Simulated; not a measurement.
System: TiO2.

The calculation's input:

```
crystal:
  lattice:
    - [2.706034, -2.706655, 0.0]
    - [2.706034, 2.706655, 0.0]
    - [-2.633531, 0.0, 4.796637]
  atoms:
    - { symbol: Ti, position: [0.13411, 0.86589, 0.25] }
    - { symbol: Ti, position: [0.86589, 0.13411, 0.75] }
    - { symbol: O, position: [0.331221, 0.088755, 0.667149] }
    - { symbol: O, position: [0.668779, 0.911245, 0.332851] }
    - { symbol: O, position: [0.911245, 0.668779, 0.832851] }
    - { symbol: O, position: [0.088755, 0.331221, 0.167149] }
basis:
  ecutwfc: 500
kpoints:
  mp_grid: { grid: [6, 6, 6] }
hamiltonian:
  xc: r2scan
  hubbard: { sites: [{ species: Ti, l: d, u_eff: 4.0 }] }
scf:
  occupations: { method: gaussian, width: 0.02 }
output:
  forces: true
  stress: true
  eigenvalues: true
  populations: true
  write_density: true
  write_potential: true
  elf: true
  volumetric_format: npy
```

Launched as:

```sh
dft run input.yaml --threads 1 --pin off --max-ram 2560MiB --backend cpu --events-out ev --progress --plain --runs-dir out
```

Below, planes, directions and counts refer to the conventional cell (a = 5.41 Å, b = 5.41 Å, c = 5.47 Å, α = 90.00°, β = 118.77°, γ = 90.00°).

Space group C2/c; a structure from a database of computed crystals, not necessarily the ambient phase; computed pressure about −3 GPa in this cell; computed without spin polarisation; Hubbard U of 4 eV on Ti d only.

Theory: DFT r2SCAN+U, scalar-relativistic, plane waves, PAW.

Q: What can the converged valence pseudo-density and electron localisation function tell about the bonding?

A: Ti–O (2.00 Å): ρ at the midpoint is about 0.65 e/Å³; the ELF peaks at about 0.85 in the valence shell of O, 0.6 Å from its nucleus, and is about 0.20 at the midpoint: no localised pair shows between them.

Q: Metal or insulator at this level of theory?

A: It is gapped, with a Kohn–Sham gap of 3.0 eV on the k-point mesh (the band edges may lie off the mesh, which would make the gap smaller).

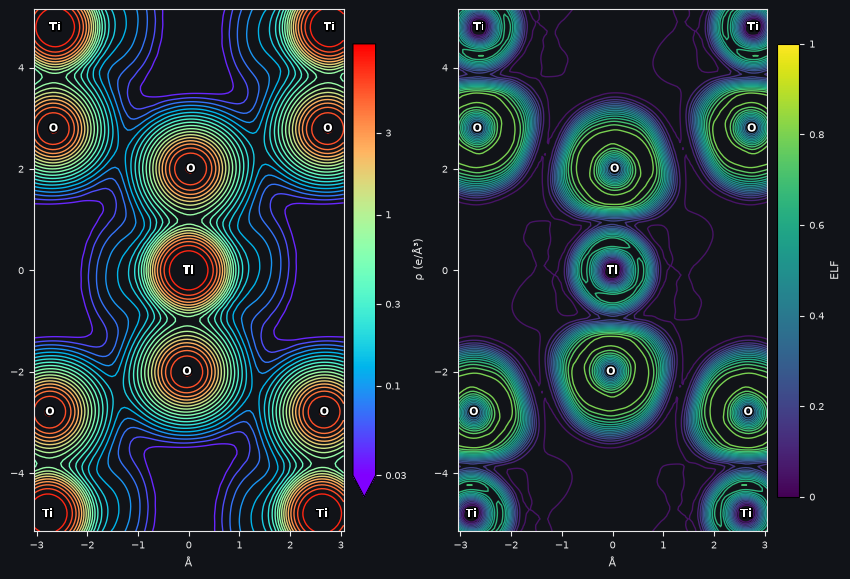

Computed valence pseudo-density and electron localisation function on the (010) plane of the conventional cell, in this order. 

The density is the valence pseudo-density of a PAW calculation; it isn't the true density close to the nuclei.

The r2SCAN+U single point behind this (6 atoms in its input) took 26 s (wall time) on one thread of Intel Xeon Platinum 8375C (Ice Lake), with a peak memory of 0.77 GiB. The host was shared, and the program was a development build.
